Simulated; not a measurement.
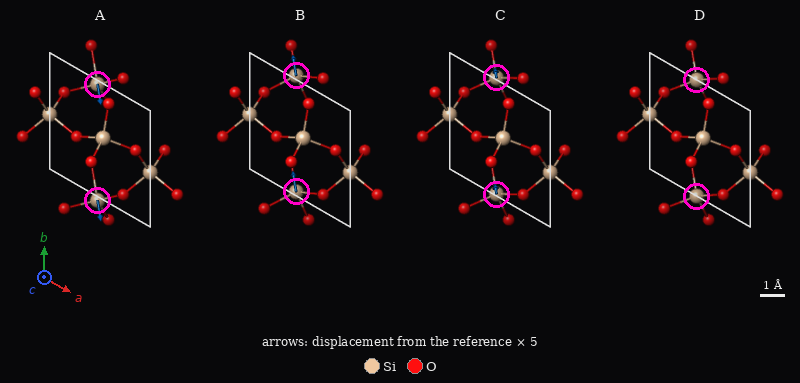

Energy scan for solid SiO2 (P3_121), in which a Si atom (one in each cell of 9 atoms) is moved towards the nearest copy of atom 4 (O) at 1.612 Å, all else fixed. A ball-and-stick model of the cell of the calculation, seen along the c axis. The ringed atoms are those of the scanned coordinate. Blue arrows: displacements from the reference.

Computed with an electronic-structure code, DFT r2SCAN, scalar-relativistic, plane waves, PAW. Settings: plane-wave cutoff 500 eV; k-point mesh 6 × 6 × 4; occupations gaussian; smearing width 0.05 eV; no spin polarisation. Energies (free energies at the smearing named) are counted from the relaxed crystal.

Rank the frames from lowest to highest energy.

Answer. Lowest first: D (the displacement 0.00 Å, 0 meV/cell), C (the displacement 0.10 Å, 276 meV/cell), A (the displacement −0.20 Å, 701 meV/cell), B (the displacement 0.20 Å, 1302 meV/cell). Over the whole scan: of the computed points the lowest is at the displacement 0.00 Å, 0 meV/cell. A fit over the points gives a curvature at zero of about 48 eV/Å². The well is lopsided: at ±0.200 Å the energy is 1.9 times higher on the positive side. At the highest point the shortest interatomic distance is 1.41 Å, against 1.61 Å in the reference. The distortion takes the space group from P3_121 to P1.

Timing: 10 of the runs behind this (r2SCAN single point; inputs of 9 atoms) took 9.4 to 15 s of wall time each (median 12 s), on 2 threads of Intel Xeon 6975P-C (Granite Rapids) or virtual AMD Turin (Zen 5). Launch command: `dft run input.yaml --threads 2 --pin off --max-ram 5120MiB --backend cpu --events-out ev --progress --plain --runs-dir out`. The hosts were shared with other jobs. The program was a development build.
